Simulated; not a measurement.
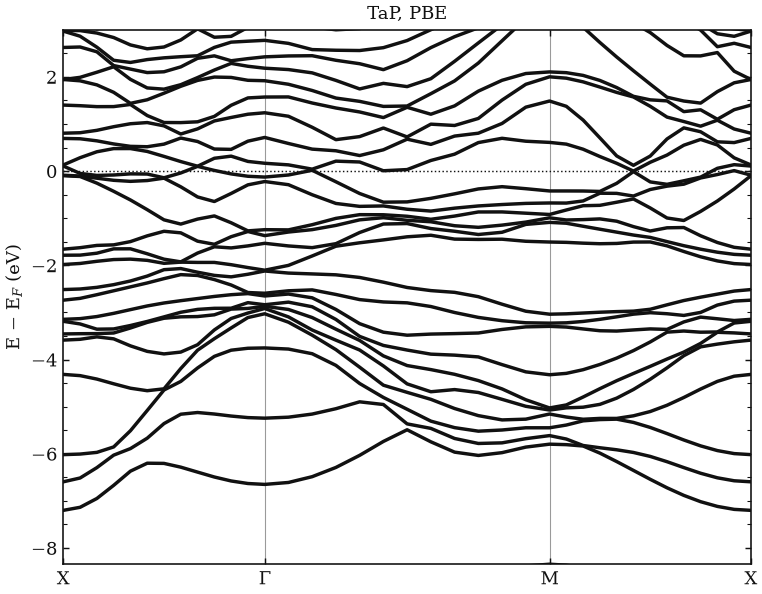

Band structure. Energies are counted from the Fermi level.

System: a (001) slab cut from TaP (I4_1md), ended by P above and Ta below, 8 atoms in the cell.

Method: DFT PBE, scalar-relativistic, plane waves, PAW, no spin polarisation, 10×10×1 k mesh, 420 eV cutoff, Gaussian smearing of 0.1 eV.

### Metal, semiconductor or insulator?

A metal: bands cross the Fermi level along this path.

### Which levels at X lie nearest to the Fermi level?

At X the nearest levels lie 0.09 eV below and 0.11 eV above the Fermi level.

Spin-orbit coupling is left out, which matters for Ta.

Time and hardware: the PBE single point behind this (8 atoms in its input) took 81 s of wall time on 2 threads of Arm Neoverse V1, with a peak memory of 0.84 GiB. The host was shared with other jobs. The program was a development build.
